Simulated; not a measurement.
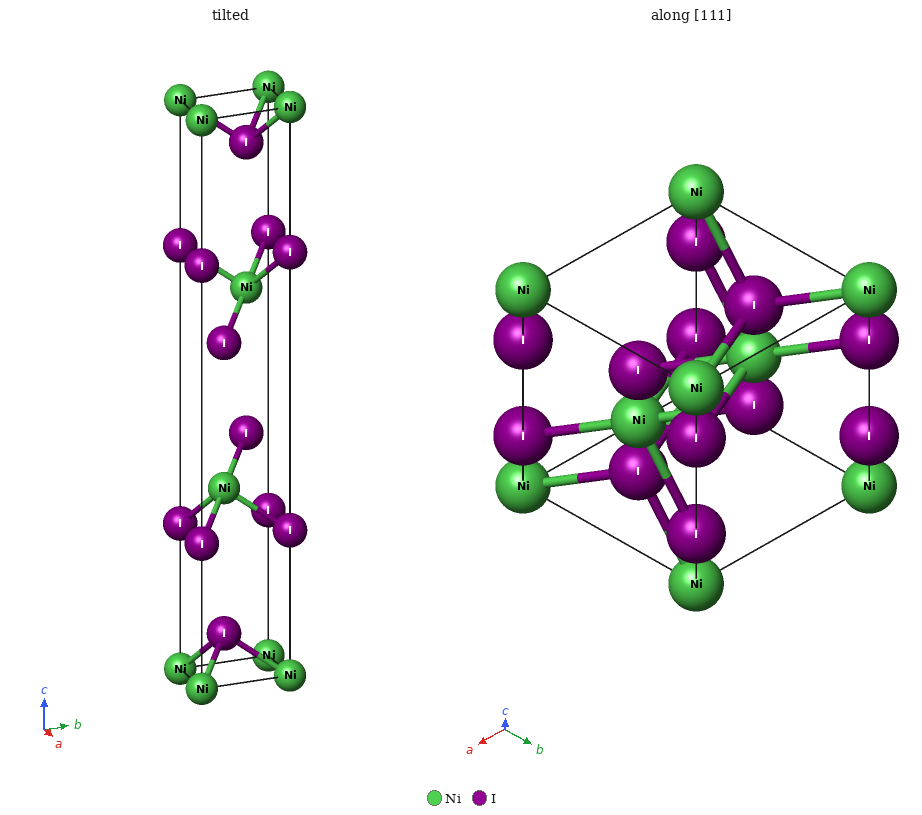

Shown here is a ball-and-stick view of the crystal, taken slightly off an axis and along [111]. Atoms at the boundary of the conventional unit cell (the box) are drawn once for each face, edge or corner they touch.

Characterise what is shown.

- Formula: NiI2.
- The structure has R-3m (No. 166) symmetry and a rhombohedral (trigonal R) lattice.
- In terms of structure types, this is cadmium chloride (CdCl₂) type.
- Atoms per cell: 9 (3 Ni, 6 I).
- The coordination shell of Ni holds six I in an octahedral arrangement. Each I atom has three Ni in a trigonal pyramidal arrangement around it.
- The contacts within bonding distance build NiI2 layers parallel to (001).

The structure comes from a structure as deposited in the Crystallography Open Database. Earlier steps of the study may have refined or changed the cell and positions. An electronic-structure calculation with the program was run on it.

A run of the calculation behind this (3 atoms in its input, 3 SCF iterations) took 99 s on one thread of Intel Xeon 6975P-C (Granite Rapids). The host was shared, and the program was a development build.
